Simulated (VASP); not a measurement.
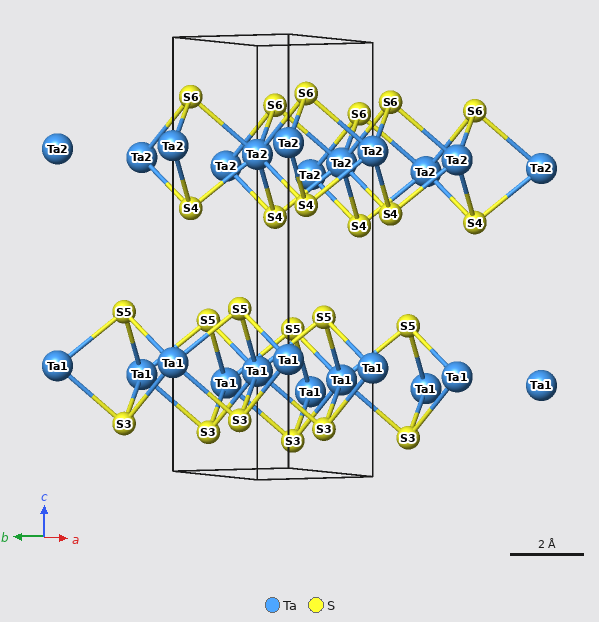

Fig. 1: The input geometry of the first run (ball-and-stick view of the cell of the calculation, repeated 3 × 2 × 1, seen at an oblique angle; atoms are numbered from 1 in the order of the input). Near neighbours in the crystal (not all of them lie inside the picture): Ta has 6 S at 2.47 Å; S has 3 Ta at 2.47 Å.

# What a change does: single-point calculation on TaS2

System: TaS2 (P6₃/mmc, 6 atoms in the cell).
Method of the first run: Kohn-Sham DFT of a periodic cell, PBEsol, DFT+U, VASP PAW PBE potentials, recommended, spin-polarised (VASP 6.6.1).

The structure derives from an entry of the Crystallography Open Database. 

## INCAR, the first run
```
PREC = Accurate ; ENCUT = 520
EDIFF = 1E-6 ; ISMEAR = 0
SIGMA = 0.05 ; LREAL = False
LASPH = True ; NELM = 80
ALGO = Normal ; ISIF = 2
LWAVE = False ; LCHARG = True
ISPIN = 2 ; MAGMOM = 0.5 -0.5 0 0 0 0
LORBIT = 11 ; LMAXMIX = 4
LDAU = True ; LDAUTYPE = 2
LDAUL = 2 -1 ; LDAUU = 2 0
LDAUJ = 0 0 ; LDAUPRINT = 1
GGA = PS ; LELF = True
LVHAR = True ; NBANDS = 36
```

## KPOINTS, the first run
```
Automatic mesh
0
Gamma
  8 8 2
```

## POSCAR, the first run
```
TaS2
1.0
    3.3140005200      0.0000000000      0.0000000000
   -1.6570002600      2.8700086400      0.0000000000
    0.0000000000      0.0000000000     12.0969990500
Ta S
2 4
Direct
    0.0000000000      0.0000000000      0.2500000000
    0.0000000000      0.0000000000      0.7500000000
    0.3333333333      0.6666666667      0.1212000000
    0.6666666667      0.3333333333      0.6212000000
    0.3333333333      0.6666666667      0.3788000000
    0.6666666667      0.3333333333      0.8788000000
```

Launched with:
```bash
cat potpaw_PBE.64/Ta_pv/POTCAR potpaw_PBE.64/S/POTCAR > POTCAR
mpirun -np 1 vasp_std > vasp.out
```

Hardware: 1 thread of Intel Xeon (Granite Rapids), 64 GiB of memory available, shared host.

## OSZICAR and lines of OUTCAR (the first run)
```
N       E                     dE             d eps       ncg     rms          rms(c)
DAV:   1     0.343669604301E+03    0.34367E+03   -0.22800E+04  2952   0.120E+03
DAV:   2    -0.289742079883E+02   -0.37264E+03   -0.35574E+03  3516   0.310E+02
DAV:   3    -0.486918676226E+02   -0.19718E+02   -0.19421E+02  3592   0.677E+01
DAV:   4    -0.490521018477E+02   -0.36023E+00   -0.35916E+00  3504   0.992E+00
DAV:   5    -0.490593096704E+02   -0.72078E-02   -0.72059E-02  3464   0.142E+00    0.278E+01
DAV:   6    -0.459887955286E+02    0.30705E+01   -0.64318E+00  3296   0.150E+01    0.140E+01
DAV:   7    -0.457488435715E+02    0.23995E+00   -0.14287E+00  3140   0.559E+00    0.472E+00
DAV:   8    -0.457304773403E+02    0.18366E-01   -0.23512E-01  3484   0.239E+00    0.192E+00
DAV:   9    -0.457252975266E+02    0.51798E-02   -0.11549E-02  3468   0.567E-01    0.105E+00
DAV:  10    -0.457226694684E+02    0.26281E-02   -0.79266E-03  3360   0.410E-01    0.441E-01
DAV:  11    -0.457224594430E+02    0.21003E-03   -0.17943E-03  3540   0.212E-01    0.825E-02
DAV:  12    -0.457224904192E+02   -0.30976E-04   -0.62804E-05  3352   0.476E-02    0.420E-02
DAV:  13    -0.457225004983E+02   -0.10079E-04   -0.10219E-05  3252   0.156E-02    0.177E-02
DAV:  14    -0.457225087409E+02   -0.82427E-05   -0.79642E-06  3296   0.120E-02    0.108E-02
DAV:  15    -0.457225107084E+02   -0.19675E-05   -0.15475E-06  2124   0.536E-03    0.780E-03
DAV:  16    -0.457225128442E+02   -0.21358E-05   -0.58554E-06  2936   0.731E-03    0.447E-03
DAV:  17    -0.457225134580E+02   -0.61380E-06   -0.20184E-06  1956   0.430E-03
   1 F= -.45722513E+02 E0= -.45720631E+02  d E =-.376436E-02  mag=    -0.0000
[... from OUTCAR:]
  free energy    TOTEN  =       -45.72251346 eV
  energy without entropy =      -45.71874909  energy(sigma->0) =      -45.72063128
 E-fermi :   4.8505     XC(G=0): -10.6872     alpha+bet :-11.2791
  free  energy   TOTEN  =       -45.7225134580 eV
  energy  without entropy=      -45.7187490937  energy(sigma->0) =      -45.72063128
```

The second run used a changed input.

## The two runs side by side

| quantity | the first run | the second run |
| --- | --- | --- |
| outcome | converged | converged |
| free energy per atom (eV) | −7.6204 | −7.6198 |
| energy per atom, smearing taken to zero (eV) | −7.6201 | −7.6193 |
| gap on the mesh (eV) | 0.00 | 0.00 |
| net moment of the cell (μB) | 0.00 | 0.41 |
| pressure (GPa) | 0.87 | 0.83 |
| largest force (eV/Å) | 0.140 | 0.145 |
| SCF iterations | 17 | 18 |
| irreducible k-points | 20 | 20 |
| plane waves at Γ | 3140 | 3140 |

What was changed in the input?

The change (lines with − go, lines with + come):
```diff
-ISPIN = 2 ; MAGMOM = 0.5 -0.5 0 0 0 0
+ISPIN = 2 ; MAGMOM = 0.5 0.5 0 0 0 0
```

With the same functional and potentials, the second run lies 0.6 meV per atom higher. The net moment of the cell goes from 0.00 to 0.41 μB. The SCF takes 18 iterations against 17.

## OSZICAR and lines of OUTCAR (the second run)
```
N       E                     dE             d eps       ncg     rms          rms(c)
DAV:   1     0.343681472767E+03    0.34368E+03   -0.22526E+04  2952   0.118E+03
DAV:   2    -0.290942577499E+02   -0.37278E+03   -0.35607E+03  3532   0.310E+02
DAV:   3    -0.487028265605E+02   -0.19609E+02   -0.19320E+02  3620   0.674E+01
DAV:   4    -0.490539437647E+02   -0.35112E+00   -0.35006E+00  3492   0.976E+00
DAV:   5    -0.490610037500E+02   -0.70600E-02   -0.70580E-02  3456   0.140E+00    0.278E+01
DAV:   6    -0.459894176463E+02    0.30716E+01   -0.64125E+00  3268   0.150E+01    0.140E+01
DAV:   7    -0.457441717241E+02    0.24525E+00   -0.14223E+00  3144   0.558E+00    0.469E+00
DAV:   8    -0.457257477950E+02    0.18424E-01   -0.23536E-01  3464   0.240E+00    0.191E+00
DAV:   9    -0.457206760893E+02    0.50717E-02   -0.11541E-02  3488   0.567E-01    0.105E+00
DAV:  10    -0.457183168581E+02    0.23592E-02   -0.81051E-03  3384   0.416E-01    0.433E-01
DAV:  11    -0.457182910377E+02    0.25820E-04   -0.16756E-03  3528   0.205E-01    0.940E-02
DAV:  12    -0.457184284746E+02   -0.13744E-03   -0.92940E-05  3300   0.567E-02    0.561E-02
DAV:  13    -0.457185096307E+02   -0.81156E-04   -0.30174E-05  3428   0.244E-02    0.377E-02
DAV:  14    -0.457185819153E+02   -0.72285E-04   -0.33001E-05  3388   0.256E-02    0.269E-02
DAV:  15    -0.457186193642E+02   -0.37449E-04   -0.19516E-05  3388   0.193E-02    0.179E-02
DAV:  16    -0.457186419928E+02   -0.22629E-04   -0.28802E-05  3392   0.220E-02    0.796E-03
DAV:  17    -0.457186432147E+02   -0.12218E-05   -0.32863E-06  2872   0.725E-03    0.646E-03
DAV:  18    -0.457186436626E+02   -0.44795E-06   -0.25424E-07  1712   0.270E-03
   1 F= -.45718644E+02 E0= -.45715910E+02  d E =-.546746E-02  mag=     0.4061
[... from OUTCAR:]
  free energy    TOTEN  =       -45.71864366 eV
  energy without entropy =      -45.71317620  energy(sigma->0) =      -45.71590993
 E-fermi :   4.8514     XC(G=0): -10.6883     alpha+bet :-11.2791
  free  energy   TOTEN  =       -45.7186436626 eV
  energy  without entropy=      -45.7131761981  energy(sigma->0) =      -45.71590993
```

For both runs: Spin–orbit coupling is left out, which matters for Ta.

Cost: of two timed runs behind this (PBEsol+U single point; inputs of 6 atoms), the shorter took 90 s of wall time and the longer 1.7 min, on one MPI rank of Intel Xeon 6975P-C (Granite Rapids). The machines were shared with other jobs, which can slow a run.
